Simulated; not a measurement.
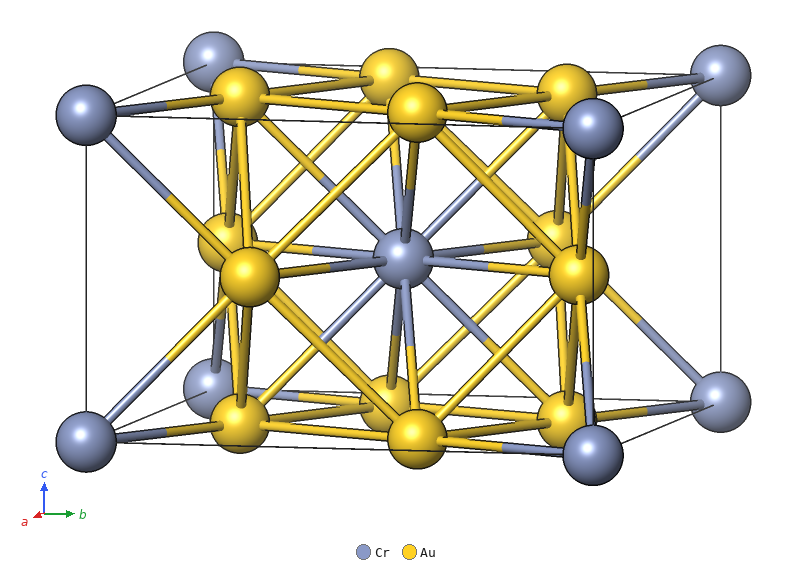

The figure gives a ball-and-stick picture of the atoms, viewed slightly off an axis. The lines enclose the conventional unit cell; boundary atoms appear with their images.

Question: What is the formula unit?

Answer: CrAu4. The cell holds 2 Cr, 8 Au, counting shared atoms by their share.

Question: Give the crystal system and centring.

Answer: Body-centred tetragonal.

Question: State the space group and its number.

Answer: I4/m (No. 87), with Cr on 2a and Au on 8h.

Question: How is Cr coordinated?

Answer: Each Cr has twelve Au in a cuboctahedral arrangement.

The structure comes from a structure listed in the Materials Project. Earlier steps of the study may have refined or changed the cell and positions. It was run through an electronic-structure code as a DFT input.

The PBE single point behind this (5 atoms in its input) took 12 s (wall time) on one thread (processor not recorded). The program was a development build.
